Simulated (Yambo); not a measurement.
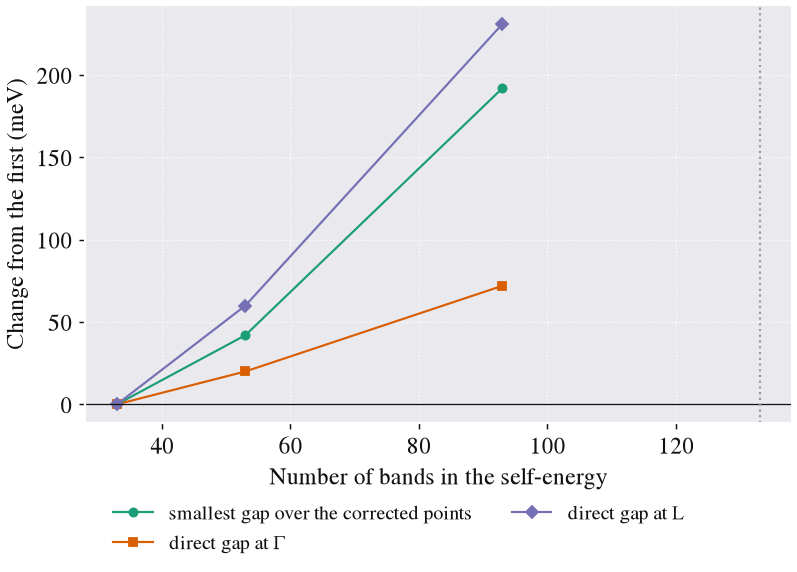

G0W0 gaps of rocksalt AgCl, space group Fm-3m (No. 225), 2 atoms in the primitive cell (cubic a = 5.470 Å) as the number of bands in the self-energy is raised, all else fixed. Method: PBEsol, PseudoDojo 0.4.1 SR PBEsol standard, no spin polarisation, no spin-orbit coupling, 4×4×4 k mesh, 1116 eV cutoff, fixed occupations (Yambo 5.3.0).

| number of bands in the self-energy | smallest gap over the corrected points (eV) | direct gap at Γ (eV) | direct gap at L (eV) |
| --- | --- | --- | --- |
| 33 | 1.845 | 4.731 | 4.889 |
| 53 | 1.887 | 4.751 | 4.949 |
| 93 | 2.037 | 4.803 | 5.120 |

Estimate the values at 133 (dotted line), and the limit.

Answer. Lines in 1/N (N being the number of bands in the self-energy) through the last three points give 2.040 eV for the smallest gap over the corrected points, 4.806 eV for the direct gap at Γ and 5.128 eV for the direct gap at L. The run gives 2.111, 4.828 and 5.204 eV. The same form through the last three runs, this one included, points to 2.25, 4.88 and 5.37 eV in the limit of this setting, but the form missed the last run by 0.08 eV, so that limit is no better.

The k mesh is coarse (spacing up to 0.50 Å⁻¹), so the values aren't converged. The settings that aren't varied aren't converged either.

Time and hardware: 4 timed runs behind this (inputs of 2 atoms) took 38 s to 2.4 min of wall time each, on one thread of Arm Neoverse V2. The hosts were shared with other jobs, which can slow a run. The ground-state runs before Yambo's aren't counted.
